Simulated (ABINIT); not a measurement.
**Single-point calculation, with input and output: GaN**

System: GaN (2 atoms in the cell).
Method: Kohn-Sham DFT of a periodic cell, LDA, PseudoDojo NC SR LDA v0.4 stringent, no spin polarisation (ABINIT 10.8.3).

The structure derives from a Materials Project entry.

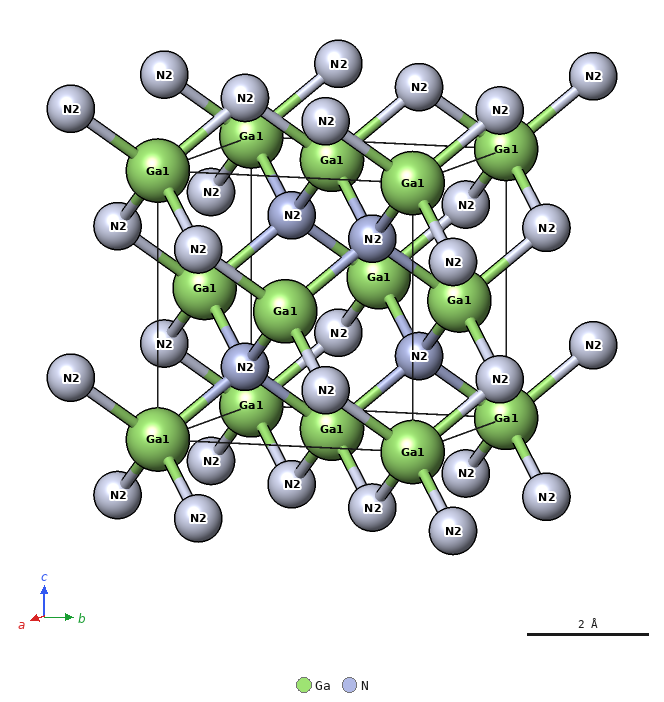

Fig. 1: The input geometry (ball-and-stick view of the cell 4 times as large as that of the calculation, set on its symmetry axes, seen slightly off an axis; neighbours outside the cell are drawn fainter; atoms are numbered from 1 in the order of the input). An atom can appear more than once, as a periodic image. Near neighbours in the periodic cell (some may lie outside the picture): Ga has 4 N at 1.95 Å; N has 4 Ga at 1.95 Å.

### The input
```
# Pseudopotentials
pp_dirpath "./"
pseudos "Ga.upf, N.upf"

# Structure
acell 3*1.0
rprim
     0.0000000000     4.2584989699     4.2584989699
     4.2584989699     0.0000000000     4.2584989699
     4.2584989699     4.2584989699     0.0000000000
ntypat 2
znucl 31 7
natom 2
typat 1 2
xred
     0.0000000000     0.0000000000     0.0000000000
     0.2500000000     0.2500000000     0.2500000000

# Plane-wave basis
ecut 32.0

# k points
kptopt 1
ngkpt 10 10 10
nshiftk 1
shiftk 0.0 0.0 0.0

# Exchange and correlation
ixc 7

# Bands and occupations
nband 17
occopt 7
tsmear 0.00183747

# SCF cycle
nstep 100
tolvrs 1.0e-10

# Output
iomode 3
prtwf 0
prtden 0
prteig 0
prtebands 0
```

Hardware: 1 thread of Arm Neoverse V1, 24 GiB of memory available, shared host.

Launch command:
```bash
abinit run.abi > log 2>&1
```

### Log
```
.Version 10.8.3 of ABINIT
 Symmetries : space group F-4 3 m (#216); Bravais cF (face-center cubic)
================================================================================
 Values of the parameters that define the memory need of the present run
     intxc =       0    ionmov =       0      iscf =       7    lmnmax =       6
     lnmax =       6     mgfft =      32  mpssoang =       3    mqgrid =    3001
     natom =       2  nloc_mem =       1    nspden =       1   nspinor =       1
    nsppol =       1      nsym =      24    n1xccc =    2501    ntypat =       2
    occopt =       7   xclevel =       1
       mpw =        1349          nfft =       32768          nkpt =          47
================================================================================
================================================================================

--------------------------------------------------------------------------------
------------- Echo of variables that govern the present computation ------------
--------------------------------------------------------------------------------
 -outvars: echo values of preprocessed input variables --------
            acell      1.0000000000E+00  1.0000000000E+00  1.0000000000E+00 Bohr
              amu      6.97230000E+01  1.40067400E+01
             ecut      3.20000000E+01 Hartree
              ixc           7
         kptrlatt       10    0    0      0   10    0      0    0   10
          kptrlen      6.02242700E+01
            natom           2
            nband          17
            ngfft          32      32      32
             nkpt          47
            nstep         100
             nsym          24
           ntypat           2
           occopt           7
           prtden           0
        prtebands           0
           prteig           0
            prtwf           0
            rprim      0.0000000000E+00  4.2584989699E+00  4.2584989699E+00
                       4.2584989699E+00  0.0000000000E+00  4.2584989699E+00
                       4.2584989699E+00  4.2584989699E+00  0.0000000000E+00
          spgroup         216
           tolvrs      1.00000000E-10
           tsmear      1.83747000E-03 Hartree
            typat      1  2
           xangst      0.0000000000E+00  0.0000000000E+00  0.0000000000E+00
                       1.1267503030E+00  1.1267503030E+00  1.1267503030E+00
            xcart      0.0000000000E+00  0.0000000000E+00  0.0000000000E+00
                       2.1292494849E+00  2.1292494849E+00  2.1292494849E+00
             xred      0.0000000000E+00  0.0000000000E+00  0.0000000000E+00
                       2.5000000000E-01  2.5000000000E-01  2.5000000000E-01
            znucl       31.00000    7.00000

================================================================================

 chkinp: Checking input parameters for consistency.

================================================================================
== DATASET  1 ==================================================================

--- !DatasetInfo
iteration_state: {dtset: 1, }
dimensions: {natom: 2, nkpt: 47, mband: 17, nsppol: 1, nspinor: 1, nspden: 1, mpw: 1349, }
cutoff_energies: {ecut:  32.0, pawecutdg:  -1.0, }
electrons: {nelect:   2.60000000E+01, charge:   0.00000000E+00, occopt:   7.00000000E+00, tsmear:   1.83747000E-03, }
meta: {optdriver: 0, ionmov: 0, optcell: 0, iscf: 7, paral_kgb: 0, }
...

 Exchange-correlation functional for the present dataset will be:
  LDA: Perdew-Wang 92 LSD fit to Ceperley-Alder data - ixc=7
  J.P.Perdew and Y.Wang, PRB 45, 13244 (1992)

 Real(R)+Recip(G) space primitive vectors, cartesian coordinates (Bohr,Bohr^-1):
 R(1)=  0.0000000  4.2584990  4.2584990  G(1)= -0.1174123  0.1174123  0.1174123
 R(2)=  4.2584990  0.0000000  4.2584990  G(2)=  0.1174123 -0.1174123  0.1174123
 R(3)=  4.2584990  4.2584990  0.0000000  G(3)=  0.1174123  0.1174123 -0.1174123
 Unit cell volume ucvol=  1.5445417E+02 bohr^3
 Angles (23,13,12)=  6.00000000E+01  6.00000000E+01  6.00000000E+01 degrees

 getcut: wavevector=  0.0000  0.0000  0.0000  ngfft=  32  32  32
         ecut(hartree)=     32.000   => boxcut(ratio)=   2.08660

--- Pseudopotential description ------------------------------------------------
- pspini: atom type   1  psp file is ./Ga.upf
12 -1012 2 -1 1858                            pspcod,pspxc,lmax,lloc,mmax
     nproj     2     2     2

- pspini: atom type   2  psp file is ./N.upf
12 -1012 1 -1 1058                            pspcod,pspxc,lmax,lloc,mmax
     nproj     2     2     0

   7.07354840E+02                                ecore*ucvol(ha*bohr**3)
--------------------------------------------------------------------------------

================================================================================

--- !BeginCycle
iteration_state: {dtset: 1, }
solver: {iscf: 7, nstep: 100, nline: 4, wfoptalg: 0, }
tolerances: {tolvrs: 1.00E-10, }
...

     iter   Etot(hartree)      deltaE(h)  residm     vres2
 ETOT  1  -256.73589002178    -2.567E+02 4.853E-01 7.798E+02
 ETOT  2  -257.22189458869    -4.860E-01 4.517E-02 8.821E+02
 ETOT  3  -257.48350957133    -2.616E-01 7.061E-03 4.718E+00
 ETOT  4  -257.48523200117    -1.722E-03 3.049E-03 4.149E-01
 ETOT  5  -257.48528487535    -5.287E-05 1.891E-04 5.686E-02
 ETOT  6  -257.48530329462    -1.842E-05 9.470E-04 7.504E-04
 ETOT  7  -257.48530340484    -1.102E-07 2.558E-05 7.095E-06
 ETOT  8  -257.48530340628    -1.439E-09 2.090E-04 4.116E-07
 ETOT  9  -257.48530340636    -7.651E-11 1.132E-05 5.162E-09
 ETOT 10  -257.48530340636    -5.173E-12 4.402E-05 2.076E-10
 ETOT 11  -257.48530340636    -2.274E-12 1.066E-05 3.642E-13

 At SCF step   11       vres2   =  3.64E-13 < tolvrs=  1.00E-10 =>converged.

 Cartesian components of stress tensor (hartree/bohr^3)
  sigma(1 1)=  2.81601186E-02  sigma(3 2)=  0.00000000E+00
  sigma(2 2)=  2.81601186E-02  sigma(3 1)=  0.00000000E+00
  sigma(3 3)=  2.81601186E-02  sigma(2 1)=  0.00000000E+00

--- !ResultsGS
iteration_state: {dtset: 1, }
comment   : Summary of ground state results
lattice_vectors:
- [  0.0000000,   4.2584990,   4.2584990, ]
- [  4.2584990,   0.0000000,   4.2584990, ]
- [  4.2584990,   4.2584990,   0.0000000, ]
lattice_lengths: [   6.02243,    6.02243,    6.02243, ]
lattice_angles: [ 60.000,  60.000,  60.000, ] # degrees, (23, 13, 12)
lattice_volume:   1.5445417E+02
convergence: {deltae: -2.274E-12, res2:  3.642E-13, residm:  1.066E-05, diffor: null, }
etotal    :  -2.57485303E+02
entropy   :   0.00000000E+00
fermie    :   2.47371503E-01
cartesian_stress_tensor: # hartree/bohr^3
- [  2.81601186E-02,   0.00000000E+00,   0.00000000E+00, ]
- [  0.00000000E+00,   2.81601186E-02,   0.00000000E+00, ]
- [  0.00000000E+00,   0.00000000E+00,   2.81601186E-02, ]
pressure_GPa:  -8.2850E+02
xred      :
- [  0.0000E+00,   0.0000E+00,   0.0000E+00, Ga]
- [  2.5000E-01,   2.5000E-01,   2.5000E-01,  N]
cartesian_forces: # hartree/bohr
- [  3.70487776E-31,   4.93983701E-31,  -1.35845518E-30, ]
- [ -3.70487776E-31,  -4.93983701E-31,   1.35845518E-30, ]
force_length_stats: {min:   1.49220694E-30, max:   1.49220694E-30, mean:   1.49220694E-30, }
...

 Integrated electronic density in atomic spheres:
 ------------------------------------------------
 Atom  Sphere_radius  Integrated_density
    1        2.00000         18.90330765
    2        2.00000          5.17260576
================================================================================

 ----iterations are completed or convergence reached----

 Mean square residual over all n,k,spin=   15.325E-09; max=  10.663E-06
 reduced coordinates (array xred) for    2 atoms
       0.000000000000      0.000000000000      0.000000000000
       0.250000000000      0.250000000000      0.250000000000
 rms dE/dt=  5.9809E-30; max dE/dt=  8.4145E-30; dE/dt below (all hartree)
    1       0.000000000000      0.000000000000     -0.000000000000
    2       0.000000000000      0.000000000000     -0.000000000000

 cartesian coordinates (angstrom) at end:
    1      0.00000000000000     0.00000000000000     0.00000000000000
    2      1.12675030299809     1.12675030299809     1.12675030299809

 cartesian forces (hartree/bohr) at end:
    1      0.00000000000000     0.00000000000000    -0.00000000000000
    2     -0.00000000000000    -0.00000000000000     0.00000000000000
 frms,max,avg= 8.6152608E-31 1.3584552E-30   0.000E+00  0.000E+00  0.000E+00 h/b

 cartesian forces (eV/Angstrom) at end:
    1      0.00000000000000     0.00000000000000    -0.00000000000000
    2     -0.00000000000000    -0.00000000000000     0.00000000000000
 frms,max,avg= 4.4301452E-29 6.9854574E-29   0.000E+00  0.000E+00  0.000E+00 e/A
 length scales=  1.000000000000  1.000000000000  1.000000000000 bohr
              =  0.529177210544  0.529177210544  0.529177210544 angstroms
 Fermi (or HOMO) energy (hartree) =   0.24737   Average Vxc (hartree)=  -0.44952
 Eigenvalues (hartree) for nkpt=  47  k points:
 kpt#   1, nband= 17, wtk=  0.00100, kpt=  0.0000  0.0000  0.0000 (reduced coord)
  -5.13945   -3.28736   -3.28736   -3.28736   -0.34320   -0.29031   -0.29031   -0.29031
  -0.27056   -0.27056    0.23875    0.23875    0.23875    0.29982    0.60853    0.60853
   0.60853
      occupation numbers for kpt#   1
   2.00000    2.00000    2.00000    2.00000    2.00000    2.00000    2.00000    2.00000
   2.00000    2.00000    2.00000    2.00000    2.00000    0.00000    0.00000    0.00000
   0.00000
 prteigrs : prtvol=0 or 1, do not print more k-points.

--- !EnergyTerms
iteration_state     : {dtset: 1, }
comment             : Components of total free energy in Hartree
kinetic             :  1.24326308237749E+02
hartree             :  9.79647084470298E+01
xc                  : -2.80697960126634E+01
Ewald energy        : -1.35314831383947E+02
psp_core            :  4.57970700582621E+00
local_psp           : -2.63006404510936E+02
non_local_psp       : -5.79649951894219E+01
internal            : -2.57485303406364E+02
'-kT*entropy'       : -8.47446019436644E-16
total_energy        : -2.57485303406364E+02
total_energy_eV     : -7.00653204365417E+03
band_energy         : -3.25044369876557E+01
...

 Cartesian components of stress tensor (hartree/bohr^3)
  sigma(1 1)=  2.81601186E-02  sigma(3 2)=  0.00000000E+00
  sigma(2 2)=  2.81601186E-02  sigma(3 1)=  0.00000000E+00
  sigma(3 3)=  2.81601186E-02  sigma(2 1)=  0.00000000E+00

-Cartesian components of stress tensor (GPa)         [Pressure= -8.2850E+02 GPa]
- sigma(1 1)=  8.28499294E+02  sigma(3 2)=  0.00000000E+00
- sigma(2 2)=  8.28499294E+02  sigma(3 1)=  0.00000000E+00
- sigma(3 3)=  8.28499294E+02  sigma(2 1)=  0.00000000E+00

== END DATASET(S) ==============================================================
================================================================================

 -outvars: echo values of variables after computation  --------
            acell      1.0000000000E+00  1.0000000000E+00  1.0000000000E+00 Bohr
           etotal     -2.5748530341E+02
            fcart      3.7048777553E-31  4.9398370070E-31 -1.3584551769E-30
                      -3.7048777553E-31 -4.9398370070E-31  1.3584551769E-30
            rprim      0.0000000000E+00  4.2584989699E+00  4.2584989699E+00
                       4.2584989699E+00  0.0000000000E+00  4.2584989699E+00
                       4.2584989699E+00  4.2584989699E+00  0.0000000000E+00
           strten      2.8160118618E-02  2.8160118618E-02  2.8160118618E-02
                       0.0000000000E+00  0.0000000000E+00  0.0000000000E+00
           xangst      0.0000000000E+00  0.0000000000E+00  0.0000000000E+00
                       1.1267503030E+00  1.1267503030E+00  1.1267503030E+00
             xred      0.0000000000E+00  0.0000000000E+00  0.0000000000E+00
                       2.5000000000E-01  2.5000000000E-01  2.5000000000E-01
 Calculation completed.
```

### Results in brief

```json
{"quantity": "outcome", "value": "converged"}
{"quantity": "space group (tolerance 0.01 Å)", "value": "F-43m (216)"}
{"quantity": "electrons treated", "value": "26"}
{"quantity": "free energy", "value": "−7006.5320 eV"}
{"quantity": "Fermi energy", "value": "6.731 eV"}
{"quantity": "gap on the k-point mesh", "value": "1.66 eV"}
{"quantity": "pressure", "value": "−828.50 GPa"}
{"quantity": "largest force (length of the vector)", "value": "under 0.001 eV/Å"}
{"quantity": "wall time", "value": "35 s"}
{"quantity": "peak memory", "value": "0.07 GiB"}
```

The settings depart from the standard set-up of this series, which can bear on the numbers. Points of doubt noted for this run: absurd pressure; cutoff too low for stress. The mesh needn't hold the band edges, so the true gap of this method can differ.
